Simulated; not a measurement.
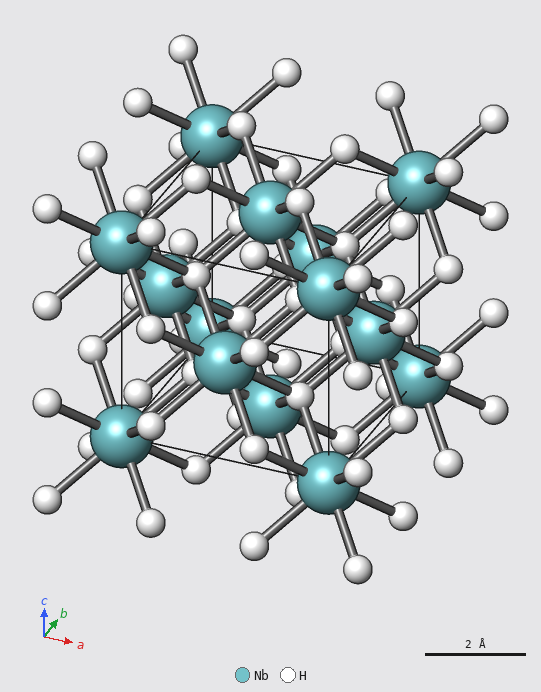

The starting point is a symmetric starting cell of NbH2. Style: ball-and-stick. Shown: the conventional cell (4 times the calculation's cell), from a free direction. Lengths and directions refer to the drawn axes.

These are results of DFT PBE, scalar-relativistic, plane waves, PAW, not measurements. Settings: plane-wave cutoff 420 eV; k-point mesh 14 × 14 × 14; occupations gaussian; smearing width 0.1 eV; no spin polarisation.

Change: A single atom, Nb1, is moved by 0.09 Å along +a. No relaxation follows. The starting cell wasn't computed here and needn't be at equilibrium, so the pressure needn't be due to the change alone.

The input:
```yaml
crystal:
  lattice:
    - [0.0, 2.2815, 2.2815]
    - [2.2815, 0.0, 2.2815]
    - [2.2815, 2.2815, 0.0]
  atoms:
    - { symbol: Nb, position: [-0.0197238659, 0.0197238659, 0.0197238659] }
    - { symbol: H, position: [0.25, 0.25, 0.25] }
    - { symbol: H, position: [0.75, 0.75, 0.75] }
basis:
  ecutwfc: 420
kpoints:
  mp_grid: { grid: [14, 14, 14] }
hamiltonian:
  xc: pbe
scf:
  occupations: { method: gaussian, width: 0.1 }
output:
  forces: true
  stress: true
  eigenvalues: true
```

> What is the effect?

Near-neighbour distances before and after: H–Nb 1.976 → 1.925 to 2.029 Å. The space group (tolerance 0.01 Å) goes from Fm-3m (No. 225) to I4mm (No. 107). The pressure is 0.2 GPa (not all of it need come from the change, since the unchanged cell can be under pressure at this level too). The principal stresses (compression positive) are −0.3 GPa along a and 0.5 GPa across it. The largest force is 0.73 eV/Å, on Nb1, along −a. The forces mostly point back along the displacements (cosine −0.82).

Drawn alike, the variant:

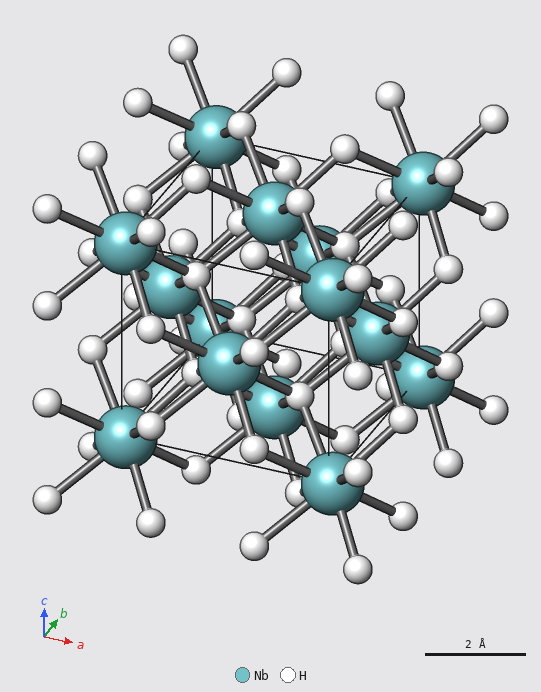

Run time: the PBE single point behind this (3 atoms in its input) took 6.1 s of wall time on one thread (processor not recorded). The program was a development build.
